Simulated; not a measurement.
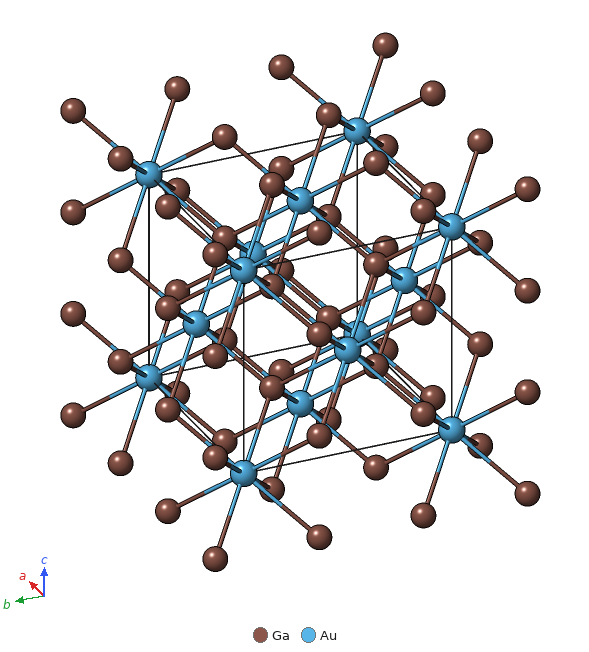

A ball-and-stick rendering, viewed from a general direction. Thin lines show the conventional unit cell, with boundary atoms drawn in all their periodic places. Neighbours across the faces are drawn wherever a bond reaches them. Cell: a = 6.286 Å, b = 6.286 Å, c = 6.286 Å, α = 90.00°, β = 90.00°, γ = 90.00°.

Characterise what is shown.

- The solid is Ga$_{2}$Au.
- It takes space group Fm-3m (No. 225) on a face-centred cubic lattice.
- Among the common structure types it is fluorite (CaF₂ type).
- The cell has 12 atoms, namely 8 Ga, 4 Au.
- The neighbours of Ga are four Au in a tetrahedral arrangement at about 2.7 Å. Around each Au lie eight Ga in a cubic arrangement at about 2.7 Å.
- The bonds build a three-dimensional framework.

The cell started as a structure as deposited in the Crystallography Open Database. The cell was then strained or its atoms displaced on purpose. It went into a calculation with the program.

At this level of theory the run's own cell isn't at rest (stretched, at -6 GPa), so its distances can differ from those at equilibrium, the more so the softer the solid.

Timing: the PBEsol single point behind this (3 atoms in its input) needed 5.9 s (wall time) on one thread (processor not recorded). Launch command: `dft run input.yaml --threads 1 --pin off --max-ram 1331MiB --backend cpu --events-out ev --progress --plain --runs-dir out`. The program was a development build.
